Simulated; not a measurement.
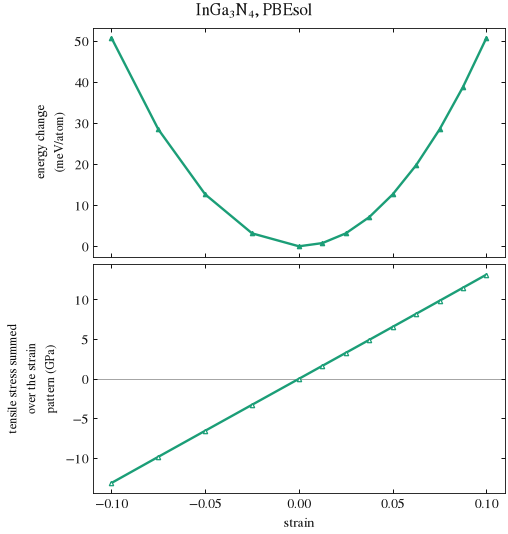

How it was computed, with an electronic-structure code: homogeneous strain of a crystal along one Voigt pattern with engineering shear, fractional coordinates fixed, by plane-wave density functional theory with PAW datasets, free energies less that of the undisturbed cell; scalar-relativistic. Level: PBEsol, no spin polarisation.

wave cutoff 420 eV; k mesh 12×12×4; occupations Gaussian; smearing width 0.05 eV; k shift (0, 0, 0) (mesh steps); start relaxed; strain pattern (0, 0, 0, 0, 0, 1) (xx yy zz yz xz xy with engineering shear).

Starting cell:
```yaml
crystal:
  lattice:
    - [3.26399, 0.00000, 0.00000]
    - [-1.63199, 2.82670, 0.00000]
    - [0.00000, 0.00000, 10.71344]
  atoms:
    - { symbol: In, position: [0.00000, 0.00000, 0.99786] }
    - { symbol: Ga, position: [0.66667, 0.33333, 0.25936] }
    - { symbol: Ga, position: [0.66667, 0.33333, 0.73802] }
    - { symbol: Ga, position: [0.00000, 0.00000, 0.49855] }
    - { symbol: N, position: [0.66667, 0.33333, 0.07984] }
    - { symbol: N, position: [0.66667, 0.33333, 0.55610] }
    - { symbol: N, position: [0.00000, 0.00000, 0.31671] }
    - { symbol: N, position: [0.00000, 0.00000, 0.79536] }
```

Energy change and tensile stress summed over the strain pattern against strain for InGa₃N₄, space group P3m1 (No. 156).

The points at strain −0.075, −0.025, 0.05 and 0.1 follow from computed ones by symmetry.

The energy rises on both sides of the starting structure, which is therefore the lowest of these points. The energy change is 50.73 meV/atom at strain −0.1000 and 50.73 meV/atom at 0.1000; the lowest computed point is at strain 0.0000 (0.00 meV/atom). The tensile stress summed over the strain pattern rises from −13.1 GPa at strain −0.1000 to 13.1 GPa at 0.1000, and changes sign near 0.000. The slope of stress against strain at the start, which at zero pressure is the clamped-ion constant C66, is 131 GPa.

Time and hardware: 9 of the runs behind this (PBEsol single point; inputs of 8 atoms) took 19 to 22 s of wall time each (median 20 s), on 2 threads of AMD EPYC 9R45 (Zen 5) or Arm Neoverse V1. Launch command: `dft run input.yaml --threads 2 --pin off --max-ram 5120MiB --backend cpu --events-out ev --progress --plain --runs-dir out`. The hosts were shared with other jobs. The program was a development build.
